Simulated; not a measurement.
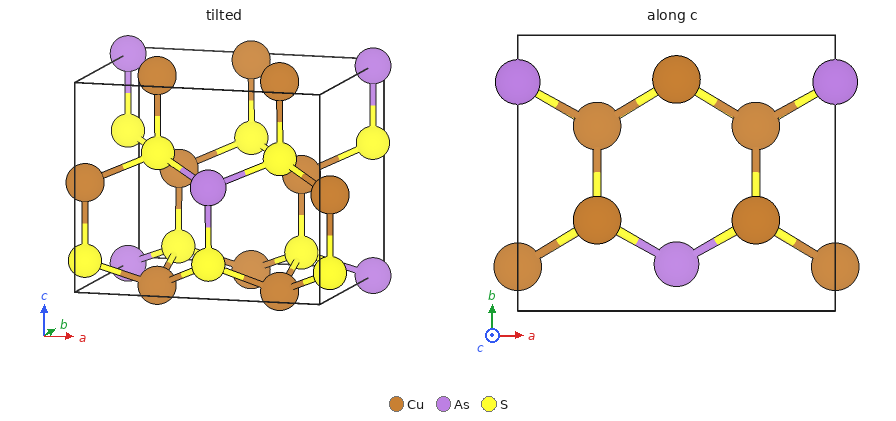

A ball-and-stick rendering, viewed slightly off an axis and along the c axis. The conventional unit cell is outlined; an atom on or near a face, edge or corner is repeated at each equivalent position.

Cell parameters: a = 7.365 Å, b = 6.398 Å, c = 6.121 Å, α = 90.00°, β = 90.00°, γ = 90.00°.

Question: Formula?

Answer: Cu₃AsS₄. The cell holds 6 Cu, 2 As, 8 S, counting shared atoms by their share.

Question: Identify the space group.

Answer: Pmn2_1 (No. 31).

Question: What does the coordination shell of S look like?

Answer: Three Cu and one As in a tetrahedral arrangement (about 2.3 Å to Cu, 2.2 Å to As).

Question: What is the coordination of Cu?

Answer: Four S in a tetrahedral arrangement at about 2.3 Å.

Question: In how many dimensions do the bonds extend?

Answer: The bonds build a three-dimensional framework.

It goes back to a structure listed in the Materials Project. Earlier steps of the study may have refined or changed the cell and positions. A calculation with the program used it as input.

Run time: the run behind this (16 atoms in its input) took 4.1 min of wall time on one thread of Arm Neoverse V1. Command: `dft run input.yaml --threads 1 --pin off --max-ram 2560MiB --backend cpu --events-out ev --progress --plain --runs-dir out`. The host was shared, and the program was a development build.
